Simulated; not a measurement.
The structure in question:

```
CELL_PARAMETERS angstrom
4.64660 0.00000 0.00000
0.00000 4.64660 0.00000
-2.32330 0.00000 2.32330
ATOMIC_POSITIONS crystal
Na 0.14527 0.50000 0.19369
F 0.50000 0.50000 0.00000
Na 0.64527 0.00000 0.19369
F 0.00000 0.00000 0.00000
```

What does this file describe?

Answer. The stoichiometry is NaF. The structure has Cm (No. 8) symmetry and a base-centred monoclinic lattice. Atoms per cell: 4 (2 Na, 2 F).

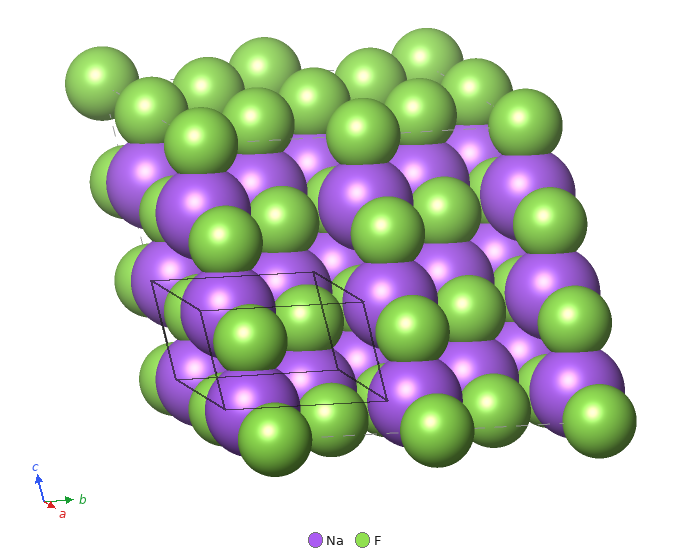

An orthographic space-filling view of the structure, slightly off an axis. The solid frame is a single conventional unit cell within a 2×2×3 block.

Origin of the cell: a measured structure from the Crystallography Open Database. The cell was then strained or its atoms displaced on purpose. It was run through an electronic-structure code as a DFT input.

At this level of theory the cell isn't at rest (force components up to 2.0 eV/Å), so its distances can differ from those at equilibrium, the more so the softer the solid.

Cost: the LDA single point behind this (2 atoms in its input) took 1.9 s of wall time on one thread (processor not recorded). Command: `dft run input.yaml --threads 1 --pin off --max-ram 1228MiB --backend cpu --events-out ev --progress --plain --runs-dir out`. The program was a development build.
